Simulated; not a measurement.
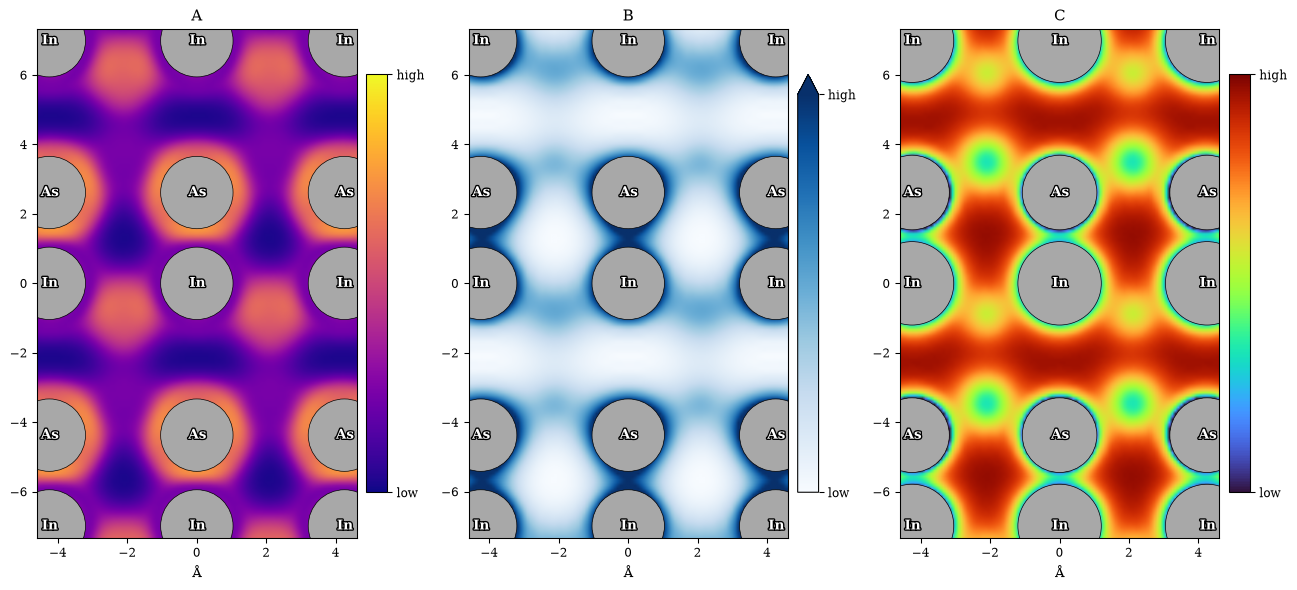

InAs: 3 fields on the (100) plane of the calculation cell, with unlabelled colour scales. Grey discs cover the atomic cores.

Space group P6₃mc; a cell that goes back to a database of computed crystals (as listed there, or changed since), not necessarily the ambient phase; PAW files of the earlier set (soft_1).

All numbers below come from DFT LDA, scalar-relativistic, plane waves, PAW.

Input

```
crystal:
  lattice:
    - [-2.1251924854, -3.6809413606, 0.0]
    - [2.1251924854, -3.6809413606, 0.0]
    - [0.0, 0.0, 13.9769154001]
  atoms:
    - { symbol: In, position: [0.3333333333, 0.3333333333, 0.2502980752] }
    - { symbol: In, position: [0.3333333333, 0.3333333333, 0.7502980752] }
    - { symbol: In, position: [0.6666666667, 0.6666666667, 0.0002980752] }
    - { symbol: In, position: [0.6666666667, 0.6666666667, 0.5002980752] }
    - { symbol: As, position: [0.3333333333, 0.3333333333, 0.4374519248] }
    - { symbol: As, position: [0.3333333333, 0.3333333333, 0.9374519248] }
    - { symbol: As, position: [0.6666666667, 0.6666666667, 0.1874519248] }
    - { symbol: As, position: [0.6666666667, 0.6666666667, 0.6874519248] }
basis:
  ecutwfc: 420
kpoints:
  mp_grid: { grid: [11, 11, 3] }
hamiltonian:
  xc: lda
  pseudopotentials: { kind: paw, paw: { folder: soft_1 } }
scf:
  occupations: { method: gaussian, width: 0.15 }
output:
  forces: true
  stress: true
  eigenvalues: true
  write_density: true
  write_potential: true
  elf: true
  volumetric_format: npy
```

Launched as:

```sh
dft run input.yaml --threads 4 --pin off --max-ram 8192MiB --backend cpu --events-out ev --progress --plain --runs-dir out
```

Q: Which field does each panel show? The fields are: electron localisation function, electrostatic potential energy of an electron and valence pseudo-density.

A: Panel A: electron localisation function. Panel B: valence pseudo-density. Panel C: electrostatic potential energy of an electron (low next to the atoms, rising into the space between them). From the grid: In–As (2.62 Å): ρ at the midpoint is about 0.42 e/Å³; the ELF peaks at about 0.75 between the atoms.

Cost: the LDA single point behind this (8 atoms in its input) took 29 s (wall time) on 4 threads of Arm Neoverse N1, with a peak memory of 0.76 GiB. The host was shared, so the time is rough. The program was a development build.
